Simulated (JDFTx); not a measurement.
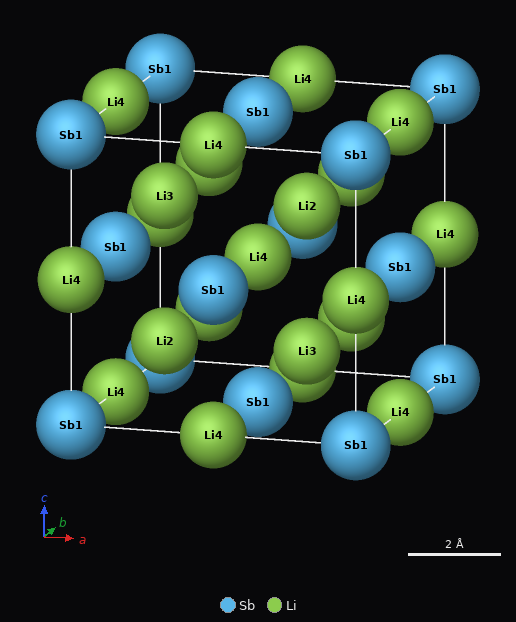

Fig. 1: The structure as given in the input (spheres-only view of the cell 4 times as large as that of the calculation, set on its symmetry axes, seen slightly off an axis; atoms are numbered from 1 in the order of the input). An atom can appear more than once, as a periodic image.

# Geometry relaxation of Li₃Sb (part 1 of 2)

The run: geometry relaxation of Li₃Sb (Fm-3m, 4 atoms in the cell). Method and program: Kohn-Sham DFT of a periodic cell, PBEsol, PseudoDojo-SR-PBEsol-0.4.1-standard, no spin polarisation (JDFTx 1.7.0 (patched build)).

The structure derives from a Materials Project entry.

Log
```
*************** JDFTx 1.7.0 (patched build) ***************

Input parsed successfully to the following command list (including defaults):
[... the input with its defaults ...]

---------- Setting up symmetries ----------

Found 48 point-group symmetries of the bravais lattice
Found 48 space-group symmetries with basis
Applied RMS atom displacement 0 bohrs to make symmetries exact.

---------- Initializing the Grid ----------
R =
[            0      6.18406      6.18406  ]
[      6.18406            0      6.18406  ]
[      6.18406      6.18406            0  ]
unit cell volume = 472.988
G =
[  -0.508015   0.508015   0.508015  ]
[   0.508015  -0.508015   0.508015  ]
[   0.508015   0.508015  -0.508015  ]
Minimum fftbox size, Smin = [  72  72  72  ]
Chosen fftbox size, S = [  72  72  72  ]

---------- Initializing tighter grid for wavefunction operations ----------
R =
[            0      6.18406      6.18406  ]
[      6.18406            0      6.18406  ]
[      6.18406      6.18406            0  ]
unit cell volume = 472.988
G =
[  -0.508015   0.508015   0.508015  ]
[   0.508015  -0.508015   0.508015  ]
[   0.508015   0.508015  -0.508015  ]
Minimum fftbox size, Smin = [  52  52  52  ]
Chosen fftbox size, S = [  54  54  54  ]

---------- Exchange Correlation functional ----------
Initalized PBEsol GGA exchange.
Initalized PBEsol GGA correlation.

---------- Setting up pseudopotentials ----------
Width of ionic core gaussian charges (only for fluid interactions / plotting) set to 0

Reading pseudopotential file 'pseudo/Sb.upf':
  'Sb' pseudopotential, 'PBESOL' functional
  Generated using ONCVPSP code by D. R. Hamann
  15 valence electrons, 3 orbitals, 6 projectors, 1001 radial grid points, with lMax = 2
    4D    l: 2   occupation: 10.0   eigenvalue: -1.229265
    5S    l: 0   occupation:  2.0   eigenvalue: -0.473197
    5P    l: 1   occupation:  3.0   eigenvalue: -0.178030
  Core radius for overlap checks: 2.05 bohrs.

Reading pseudopotential file 'pseudo/Li.upf':
  'Li' pseudopotential, 'PBESOL' functional
  Generated using ONCVPSP code by D. R. Hamann
  3 valence electrons, 2 orbitals, 4 projectors, 1001 radial grid points, with lMax = 1
    1S    l: 0   occupation:  2.0   eigenvalue: -1.887917
    2S    l: 0   occupation:  1.0   eigenvalue: -0.103704
  Core radius for overlap checks: 1.34 bohrs.

Initialized 2 species with 4 total atoms.

Folded 1 k-points by 7x7x7 to 343 k-points.

---------- Setting up k-points, bands, fillings ----------
Reduced to 20 k-points under symmetry.
Computing the number of bands and number of electrons
Calculating initial fillings.
nElectrons:  24.000000   nBands: 18   nStates: 20

----- Setting up reduced wavefunction bases (one per k-point) -----
average nbasis = 5716.300 , ideal nbasis = 5715.236

---------- Setting up ewald sum ----------
Optimum gaussian width for ewald sums = 2.502259 bohr.
Real space sum over 1331 unit cells with max indices [  5  5  5  ]
Reciprocal space sum over 3375 terms with max indices [  7  7  7  ]

---------- Allocating electronic variables ----------
Initializing wave functions:  linear combination of atomic orbitals
Note: number of bands (18) exceeds available atomic orbitals (15)
Sb pseudo-atom occupations:   s ( 2 )  p ( 3 )  d ( 10 )
Li pseudo-atom occupations:   s ( 2 1 )
	FillingsUpdate:  mu: +0.278941651  nElectrons: 24.000000
LCAOMinimize: Iter:   0  F: -101.7631911035280865  |grad|_K:  2.719e-03  alpha:  1.000e+00
	FillingsUpdate:  mu: +0.266722701  nElectrons: 24.000000
LCAOMinimize: Iter:   1  F: -101.7792771133828467  |grad|_K:  5.810e-05  alpha:  6.350e-01  linmin: -1.674e-01  cgtest:  6.628e-01
LCAOMinimize: Encountered beta<0, resetting CG.
[... 4 lines of inner loops ...]
LCAOMinimize: Encountered beta<0, resetting CG.
	FillingsUpdate:  mu: +0.266554487  nElectrons: 24.000000
LCAOMinimize: Iter:   4  F: -101.7792858786190919  |grad|_K:  1.883e-08  alpha:  9.368e-01  linmin: -2.547e-03  cgtest:  4.645e-02
LCAOMinimize: Converged (|Delta F|<1.000000e-06 for 2 iters).

--------- Lattice Minimization ---------

-------- Electronic minimization -----------
Will mix electronic density at each iteration.
	FillingsUpdate:  mu: +0.266554487  nElectrons: 24.000000
	FillingsUpdate:  mu: +0.235886597  nElectrons: 24.000000
SCF: Cycle:  0   F: -101.864136508412159   dF: -8.485e-02   |Residual|: 1.077e-01   |deigs|: 1.335e-01
	FillingsUpdate:  mu: +0.226914951  nElectrons: 24.000000
SCF: Cycle:  1   F: -101.891796047255909   dF: -2.766e-02   |Residual|: 4.468e-02   |deigs|: 3.416e-02
	FillingsUpdate:  mu: +0.221080169  nElectrons: 24.000000
SCF: Cycle:  2   F: -101.897434385584447   dF: -5.638e-03   |Residual|: 7.773e-03   |deigs|: 2.263e-02
	FillingsUpdate:  mu: +0.221276228  nElectrons: 24.000000
SCF: Cycle:  3   F: -101.897446828534044   dF: -1.244e-05   |Residual|: 1.742e-03   |deigs|: 2.565e-03
	FillingsUpdate:  mu: +0.221156813  nElectrons: 24.000000
SCF: Cycle:  4   F: -101.897451813434202   dF: -4.985e-06   |Residual|: 1.066e-03   |deigs|: 6.965e-04
	FillingsUpdate:  mu: +0.221152122  nElectrons: 24.000000
SCF: Cycle:  5   F: -101.897452402608295   dF: -5.892e-07   |Residual|: 3.670e-04   |deigs|: 3.248e-04
	FillingsUpdate:  mu: +0.221142788  nElectrons: 24.000000
SCF: Cycle:  6   F: -101.897452502322167   dF: -9.971e-08   |Residual|: 9.006e-05   |deigs|: 1.739e-04
	FillingsUpdate:  mu: +0.221143167  nElectrons: 24.000000
SCF: Cycle:  7   F: -101.897452525993401   dF: -2.367e-08   |Residual|: 2.787e-05   |deigs|: 1.411e-04
	FillingsUpdate:  mu: +0.221142515  nElectrons: 24.000000
SCF: Cycle:  8   F: -101.897452535889869   dF: -9.896e-09   |Residual|: 1.601e-05   |deigs|: 9.932e-05
	FillingsUpdate:  mu: +0.221143123  nElectrons: 24.000000
SCF: Cycle:  9   F: -101.897452539758604   dF: -3.869e-09   |Residual|: 2.936e-06   |deigs|: 6.353e-05
	FillingsUpdate:  mu: +0.221142961  nElectrons: 24.000000
SCF: Cycle: 10   F: -101.897452541542734   dF: -1.784e-09   |Residual|: 2.189e-06   |deigs|: 3.740e-05
	FillingsUpdate:  mu: +0.221143005  nElectrons: 24.000000
SCF: Cycle: 11   F: -101.897452542230994   dF: -6.883e-10   |Residual|: 1.951e-06   |deigs|: 3.370e-05
	FillingsUpdate:  mu: +0.221142874  nElectrons: 24.000000
SCF: Cycle: 12   F: -101.897452542569837   dF: -3.388e-10   |Residual|: 2.304e-06   |deigs|: 2.469e-05
SCF: Converged (|Delta E|<1.000000e-09 for 2 iters).

Setting wave functions to eigenvectors of Hamiltonian
# Lattice vectors:
R =
[            0      6.18406      6.18406  ]
[      6.18406            0      6.18406  ]
[      6.18406      6.18406            0  ]
unit cell volume = 472.988

# Strain tensor in Cartesian coordinates:
[            0            0            0  ]
[            0            0            0  ]
[            0            0            0  ]

# Stress tensor in Cartesian coordinates [Eh/a0^3]:
[  2.95836e-05            0            0  ]
[            0  2.95836e-05            0  ]
[            0            0  2.95836e-05  ]

# Ionic positions in lattice coordinates:
ion Sb   0.000000000000000   0.000000000000000   0.000000000000000 1
ion Li   0.250000000000000   0.250000000000000   0.250000000000000 1
ion Li   0.750000000000000   0.750000000000000   0.750000000000000 1
ion Li   0.500000000000000   0.500000000000000   0.500000000000000 1

# Forces in Cartesian coordinates:
force Sb  -0.000000000000000   0.000000000000000   0.000000000000000 1
force Li  -0.000000000000000  -0.000000000000000  -0.000000000000000 1
force Li   0.000000000000000  -0.000000000000000   0.000000000000000 1
force Li  -0.000000000000000   0.000000000000000  -0.000000000000000 1

# Energy components:
   Eewald =      -58.4686910638158608
       EH =       30.2230509927852928
     Eloc =      -92.6855676057656410
      Enl =      -32.6311167063049012
      Exc =      -27.4669953813683669
 Exc_core =       10.4447325502906434
       KE =       68.6871350634529989
-------------------------------------
     Etot =     -101.8974521507258402
       TS =        0.0000003918440040
-------------------------------------
        F =     -101.8974525425698374

LatticeMinimize: Iter:   0  F: -101.897452542569837  |grad|_K:  3.111e-03

#--- Lowdin population analysis ---
# oxidation-state Sb -1.396
# oxidation-state Li +0.555 +0.555 +0.567

-------- Electronic minimization -----------
Will mix electronic density at each iteration.
	FillingsUpdate:  mu: +0.221142874  nElectrons: 24.000000
	FillingsUpdate:  mu: +0.221365250  nElectrons: 24.000000
SCF: Cycle:  0   F: -101.897462055381922   dF: -1.713e-06   |Residual|: 8.384e-05   |deigs|: 1.008e-05
	FillingsUpdate:  mu: +0.221371823  nElectrons: 24.000000
SCF: Cycle:  1   F: -101.897462078102308   dF: -2.272e-08   |Residual|: 3.733e-05   |deigs|: 2.591e-05
	FillingsUpdate:  mu: +0.221376925  nElectrons: 24.000000
SCF: Cycle:  2   F: -101.897462084002981   dF: -5.901e-09   |Residual|: 5.860e-06   |deigs|: 2.050e-05
	FillingsUpdate:  mu: +0.221376524  nElectrons: 24.000000
SCF: Cycle:  3   F: -101.897462084311201   dF: -3.082e-10   |Residual|: 3.036e-06   |deigs|: 5.603e-06
	FillingsUpdate:  mu: +0.221376710  nElectrons: 24.000000
SCF: Cycle:  4   F: -101.897462084413917   dF: -1.027e-10   |Residual|: 1.281e-06   |deigs|: 5.400e-06
SCF: Converged (|Delta E|<1.000000e-09 for 2 iters).

Setting wave functions to eigenvectors of Hamiltonian
LatticeMinimize: 	Wolfe criterion not satisfied: alpha: 1  (E-E0)/|gdotd0|: -0.986148  gdotd/gdotd0: 0.972307 (taking cubic step)

-------- Electronic minimization -----------
Will mix electronic density at each iteration.
	FillingsUpdate:  mu: +0.221376710  nElectrons: 24.000000
	FillingsUpdate:  mu: +0.221821092  nElectrons: 24.000000
SCF: Cycle:  0   F: -101.897480339290780   dF: -6.909e-06   |Residual|: 1.682e-04   |deigs|: 1.790e-05
	FillingsUpdate:  mu: +0.221834245  nElectrons: 24.000000
SCF: Cycle:  1   F: -101.897480395671820   dF: -5.638e-08   |Residual|: 8.275e-05   |deigs|: 5.191e-05
	FillingsUpdate:  mu: +0.221846795  nElectrons: 24.000000
SCF: Cycle:  2   F: -101.897480423966130   dF: -2.829e-08   |Residual|: 2.662e-05   |deigs|: 4.948e-05
	FillingsUpdate:  mu: +0.221844936  nElectrons: 24.000000
SCF: Cycle:  3   F: -101.897480426115806   dF: -2.150e-09   |Residual|: 1.334e-05   |deigs|: 8.655e-06
	FillingsUpdate:  mu: +0.221845591  nElectrons: 24.000000
SCF: Cycle:  4   F: -101.897480426072306   dF: +4.350e-11   |Residual|: 1.198e-05   |deigs|: 3.218e-06
	FillingsUpdate:  mu: +0.221843822  nElectrons: 24.000000
SCF: Cycle:  5   F: -101.897480426520062   dF: -4.478e-10   |Residual|: 4.128e-06   |deigs|: 1.642e-05
	FillingsUpdate:  mu: +0.221843639  nElectrons: 24.000000
SCF: Cycle:  6   F: -101.897480426510100   dF: +9.962e-12   |Residual|: 4.152e-06   |deigs|: 5.274e-06
	FillingsUpdate:  mu: +0.221844072  nElectrons: 24.000000
SCF: Cycle:  7   F: -101.897480426563575   dF: -5.348e-11   |Residual|: 1.017e-06   |deigs|: 6.026e-06
	FillingsUpdate:  mu: +0.221844084  nElectrons: 24.000000
SCF: Cycle:  8   F: -101.897480426563916   dF: -3.411e-13   |Residual|: 8.406e-07   |deigs|: 1.199e-06
SCF: Converged (|Delta E|<1.000000e-09 for 2 iters).

Setting wave functions to eigenvectors of Hamiltonian
LatticeMinimize: 	Wolfe criterion not satisfied: alpha: 3  (E-E0)/|gdotd0|: -2.88181  gdotd/gdotd0: 0.922501 (taking cubic step)

-------- Electronic minimization -----------
Will mix electronic density at each iteration.
	FillingsUpdate:  mu: +0.221844084  nElectrons: 24.000000
	FillingsUpdate:  mu: +0.222735767  nElectrons: 24.000000
SCF: Cycle:  0   F: -101.897513811630816   dF: -2.787e-05   |Residual|: 3.373e-04   |deigs|: 4.004e-05
	FillingsUpdate:  mu: +0.222762021  nElectrons: 24.000000
SCF: Cycle:  1   F: -101.897514039370563   dF: -2.277e-07   |Residual|: 1.588e-04   |deigs|: 1.026e-04
	FillingsUpdate:  mu: +0.222785087  nElectrons: 24.000000
SCF: Cycle:  2   F: -101.897514122962335   dF: -8.359e-08   |Residual|: 4.079e-05   |deigs|: 9.193e-05
	FillingsUpdate:  mu: +0.222782730  nElectrons: 24.000000
SCF: Cycle:  3   F: -101.897514127529476   dF: -4.567e-09   |Residual|: 2.311e-05   |deigs|: 1.111e-05
	FillingsUpdate:  mu: +0.222782139  nElectrons: 24.000000
SCF: Cycle:  4   F: -101.897514128468558   dF: -9.391e-10   |Residual|: 6.754e-06   |deigs|: 5.916e-06
	FillingsUpdate:  mu: +0.222781338  nElectrons: 24.000000
SCF: Cycle:  5   F: -101.897514128776180   dF: -3.076e-10   |Residual|: 4.279e-06   |deigs|: 3.880e-06
SCF: Converged (|Delta E|<1.000000e-09 for 2 iters).

Setting wave functions to eigenvectors of Hamiltonian
# Lattice vectors:
R =
[            0      6.17408      6.17408  ]
[      6.17408            0      6.17408  ]
[      6.17408      6.17408            0  ]
unit cell volume = 470.703

# Strain tensor in Cartesian coordinates:
[  -0.00161274            0            0  ]
[            0  -0.00161274            0  ]
[            0            0  -0.00161274  ]

# Stress tensor in Cartesian coordinates [Eh/a0^3]:
[  2.44175e-05            0            0  ]
[            0  2.44175e-05            0  ]
[            0            0  2.44175e-05  ]

# Ionic positions in lattice coordinates:
ion Sb   0.000000000000000  -0.000000000000000   0.000000000000000 1
ion Li   0.250000000000000   0.250000000000000   0.250000000000000 1
ion Li   0.750000000000000   0.750000000000000   0.750000000000000 1
ion Li   0.500000000000000   0.500000000000000   0.500000000000000 1

# Forces in Cartesian coordinates:
force Sb   0.000000000000000  -0.000000000000000   0.000000000000000 1
force Li  -0.000000000000000  -0.000000000000000   0.000000000000000 1
force Li   0.000000000000000  -0.000000000000000   0.000000000000000 1
force Li  -0.000000000000000  -0.000000000000000  -0.000000000000000 1

# Energy components:
   Eewald =      -58.5631384513482161
       EH =       30.1644151341670117
     Eloc =      -92.5350807546617773
      Enl =      -32.6304225609246146
      Exc =      -27.4693061352595684
 Exc_core =       10.4447324898915834
       KE =       68.6912865321610866
-------------------------------------
     Etot =     -101.8975137459744928
       TS =        0.0000003828016823
-------------------------------------
        F =     -101.8975141287761801

LatticeMinimize: Iter:   1  F: -101.897514128776180  |grad|_K:  2.555e-03  alpha:  7.000e+00  linmin: -1.000e+00

#--- Lowdin population analysis ---
# oxidation-state Sb -1.398
# oxidation-state Li +0.556 +0.556 +0.568

-------- Electronic minimization -----------
Will mix electronic density at each iteration.
	FillingsUpdate:  mu: +0.222781338  nElectrons: 24.000000
	FillingsUpdate:  mu: +0.229960549  nElectrons: 24.000000
SCF: Cycle:  0   F: -101.897618781290134   dF: -1.804e-03   |Residual|: 2.687e-03   |deigs|: 2.631e-03
	FillingsUpdate:  mu: +0.230167658  nElectrons: 24.000000
SCF: Cycle:  1   F: -101.897633631360478   dF: -1.485e-05   |Residual|: 1.207e-03   |deigs|: 8.142e-04
	FillingsUpdate:  mu: +0.230335538  nElectrons: 24.000000
SCF: Cycle:  2   F: -101.897637816674333   dF: -4.185e-06   |Residual|: 2.453e-04   |deigs|: 6.733e-04
	FillingsUpdate:  mu: +0.230328770  nElectrons: 24.000000
SCF: Cycle:  3   F: -101.897637945596060   dF: -1.289e-07   |Residual|: 1.757e-04   |deigs|: 3.935e-05
	FillingsUpdate:  mu: +0.230325199  nElectrons: 24.000000
SCF: Cycle:  4   F: -101.897637980187127   dF: -3.459e-08   |Residual|: 4.188e-05   |deigs|: 4.440e-05
	FillingsUpdate:  mu: +0.230322412  nElectrons: 24.000000
SCF: Cycle:  5   F: -101.897637988176825   dF: -7.990e-09   |Residual|: 3.407e-05   |deigs|: 1.886e-05
	FillingsUpdate:  mu: +0.230323713  nElectrons: 24.000000
SCF: Cycle:  6   F: -101.897637991723357   dF: -3.547e-09   |Residual|: 1.112e-05   |deigs|: 1.243e-05
	FillingsUpdate:  mu: +0.230323159  nElectrons: 24.000000
SCF: Cycle:  7   F: -101.897637992248818   dF: -5.255e-10   |Residual|: 8.139e-06   |deigs|: 2.288e-06
	FillingsUpdate:  mu: +0.230323189  nElectrons: 24.000000
SCF: Cycle:  8   F: -101.897637992568121   dF: -3.193e-10   |Residual|: 2.048e-06   |deigs|: 9.920e-07
SCF: Converged (|Delta E|<1.000000e-09 for 2 iters).
```

Launch command: `jdftx -c 2 -i Li3Sb.in -o Li3Sb.out`.
